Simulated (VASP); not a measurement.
## A series of single points on YbP

System: YbP (Fm-3m, 2 atoms in the cell).
Method: Kohn-Sham DFT of a periodic cell, PBE, VASP PAW PBE potentials, recommended, spin-polarised (VASP 6.6.1).

The 7 runs differ only in the geometry, by an even scaling of the cell at fixed fractional positions. The structure derives from an entry of the Crystallography Open Database.

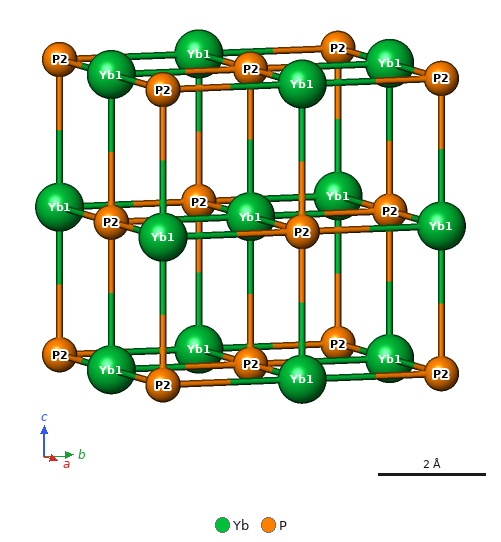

Figure 1. The structure of run 4 (ball-and-stick view of the cell 4 times as large as that of the calculation, set on its symmetry axes, seen slightly off an axis; atoms are numbered from 1 in the order of the input).

### INCAR of run 4
```
PREC     = Accurate       # precision mode
ENCUT    = 520            # plane-wave cutoff, eV
EDIFF    = 1E-7           # SCF threshold, eV
ISMEAR   = -1             # smearing method
SIGMA    = 0.05           # smearing width, eV
LREAL    = False          # projectors in reciprocal space
LASPH    = True           # aspherical terms in the spheres
NELM     = 100            # most SCF steps
ALGO     = Normal         # electronic algorithm
ISIF     = 2              # what is computed and relaxed
LWAVE    = False          # write WAVECAR
LCHARG   = False          # write CHGCAR
ISPIN    = 2              # spin polarisation
MAGMOM   = 1 0            # initial moments
LORBIT   = 11             # projections on sites
LMAXMIX  = 6              # l up to which the mixer works
GGA      = PE             # functional
NBANDS   = 26             # bands
```

### KPOINTS of run 4
```
regular mesh
0
Gamma
  8 8 8
```

### POSCAR of run 4
```
YbP
1.0
    0.0000000000      2.7757500000      2.7757500000
    2.7757500000      0.0000000000      2.7757500000
    2.7757500000      2.7757500000      0.0000000000
Yb P
1 1
Direct
    0.5000000000      0.5000000000      0.5000000000
    0.0000000000      0.0000000000      0.0000000000
```

Command:
```bash
cat potpaw_PBE.64/Yb/POTCAR potpaw_PBE.64/P/POTCAR > POTCAR
mpirun -np 1 vasp_std > vasp.out
```

Lattice vectors (Å) and fractional positions of run 4:
```
   0.000000    2.775750    2.775750
   2.775750    0.000000    2.775750
   2.775750    2.775750    0.000000
Yb  0.500000  0.500000  0.500000
P   0.000000  0.000000  0.000000
```

Run 6 has the same physical settings and fractional positions; its lattice vectors (Å) are:
```
   0.000000    2.812277    2.812277
   2.812277    0.000000    2.812277
   2.812277    2.812277    0.000000
```

### Results, with one run withheld

```tsv
run	volume per atom (Å³)	free energy per atom, from the lowest run given (meV)	pressure (GPa)
1	20.103	46.03	7.84
2	20.531	27.50	5.89
3	20.959	13.97	4.14
4	21.387	4.93	2.51
5	21.814	0.00	1.11
6	22.242	?	?
7	22.670	1.03	−1.48
```

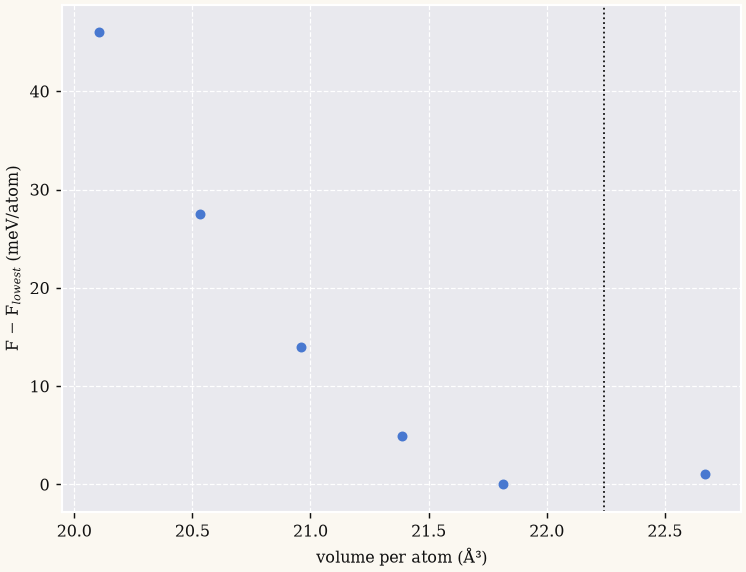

Figure 2. Free energy per atom of the runs given; the dotted line marks run 6.

What should run 6 give?

A cubic polynomial in V^(−2/3) (the Birch–Murnaghan form), fitted to the 6 runs given, misses them by at most 0.01 meV per atom. With x = V^(−2/3) − 0.13048 Å⁻², it reads F = 8.0009 + 4888.4 x + 6.4525e+05 x² − 4.5677e+05 x³ (meV per atom). At run 6 it gives −1.19 meV per atom, and the run itself gives −1.18. The slope of the fit gives a pressure −dF/dV of −0.21 GPa there, and the run prints −0.30 GPa. The two needn't agree exactly: the fit is approximate, and the printed stress carries an error of its own. The fit has its minimum at 22.172 Å³ per atom, where V d²F/dV² gives 67.1 GPa: the bulk modulus at this level, since symmetry fixes the shape and the positions.

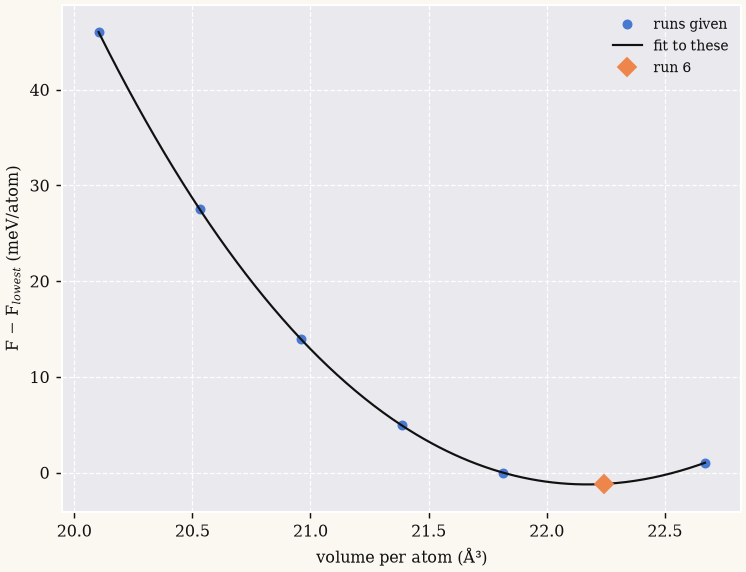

Figure 3. The fit and the withheld run.

### OSZICAR and lines of OUTCAR (run 6)
```
N       E                     dE             d eps       ncg     rms          rms(c)
DAV:   1     0.161776860466E+03    0.16178E+03   -0.94467E+03  4402   0.692E+03
DAV:   2     0.133655432960E+02   -0.14841E+03   -0.13737E+03  4072   0.696E+02
DAV:   3    -0.802561120512E+01   -0.21391E+02   -0.20792E+02  4180   0.119E+02
DAV:   4    -0.121279543095E+02   -0.41023E+01   -0.40533E+01  5674   0.377E+01
DAV:   5    -0.123720013578E+02   -0.24405E+00   -0.23260E+00  5018   0.115E+01    0.321E+01
DAV:   6    -0.156036963204E+02   -0.32317E+01   -0.23554E+01  3828   0.186E+02    0.816E+01
DAV:   7    -0.137466877311E+02    0.18570E+01   -0.17984E+00  4964   0.304E+01    0.534E+01
[...]
DAV:  28    -0.113457083106E+02   -0.87364E-05   -0.23451E-05  4292   0.270E-01    0.840E-02
DAV:  29    -0.113457117254E+02   -0.34148E-05   -0.11609E-05  5240   0.136E-01    0.484E-02
DAV:  30    -0.113457128981E+02   -0.11727E-05   -0.31261E-06  5244   0.671E-02    0.438E-02
DAV:  31    -0.113457132275E+02   -0.32937E-06   -0.27910E-06  4920   0.748E-02    0.474E-02
DAV:  32    -0.113457134157E+02   -0.18823E-06   -0.40311E-07  3488   0.115E-02    0.246E-02
DAV:  33    -0.113457141946E+02   -0.77891E-06   -0.23448E-06  3914   0.814E-02    0.156E-02
DAV:  34    -0.113457146597E+02   -0.46507E-06   -0.12957E-06  4744   0.522E-02    0.128E-02
DAV:  35    -0.113457150609E+02   -0.40118E-06   -0.18518E-06  3994   0.717E-02    0.561E-03
DAV:  36    -0.113457151577E+02   -0.96805E-07   -0.44641E-07  3982   0.117E-02
   1 F= -.11345715E+02 E0= -.11329090E+02  d E =-.332503E-01  mag=     0.0246
[... from OUTCAR:]
  free energy    TOTEN  =       -11.34571516 eV
  energy without entropy =      -11.31246487  energy(sigma->0) =      -11.32909002
 E-fermi :   3.0299     XC(G=0): -10.5743     alpha+bet :-10.6930
  free  energy   TOTEN  =       -11.3457151577 eV
  energy  without entropy=      -11.3124648743  energy(sigma->0) =      -11.32909002
```

Wall times with 2 atoms in the input: PBE single point, 3.4 min; PBE equation of state (6 runs), 3.1 to 4.6 min each. They ran on one MPI rank of Intel Xeon Platinum 8488C (Sapphire Rapids). Each time covers all that its run computed. The hosts were shared with other jobs, which can slow a run.
